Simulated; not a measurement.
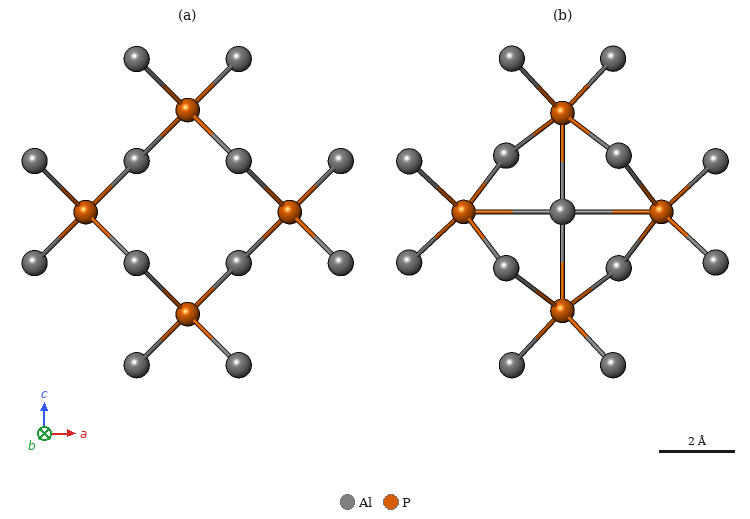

Left: perfect AlP. Right: the same region with one point defect, after relaxing the atoms in a supercell of 32 sites. Style: ball-and-stick. Shown: the atoms within 4.6 Å of one point, in a slice 3.4 Å thick across the line of sight, along the b axis.

Computed with DFT PBE, scalar-relativistic, plane waves, PAW. Settings: plane-wave cutoff 420 eV; k-point mesh 2 × 2 × 2; occupations gaussian; smearing width 0.01 eV; mesh shifted by (0.5, 0.5, 0.5); no spin polarisation. The cell is small and the k-mesh coarse, so the numbers are rough. A uniform background neutralises the charged cell. The axes drawn are those of the host's conventional cell.

Question: What kind of defect was made?

Answer: An extra aluminium atom is put between the host's atoms (an interstitial).

The charge state of the cell is +3.

Question: What does the relaxation do around it?

Answer: The Al atom starts at a place that has, in the undisturbed host, about 4 Al at 2.38 Å, 6 P at 2.75 Å around it and ends with 4 Al at 2.63 Å, 6 P at 2.67 Å. Of the host's atoms, an aluminium atom moves furthest from its site, by 0.25 Å.

Wall times, where recorded: PBE single point (32 atoms), 3.9 s on 4 threads of Arm Neoverse V1; PBE relaxation (33 atoms), 51 s on 4 threads of Intel Xeon Platinum 8488C (Sapphire Rapids). The times give a sense of scale, and aren't a controlled comparison. The machines were shared, and the program was a development build.
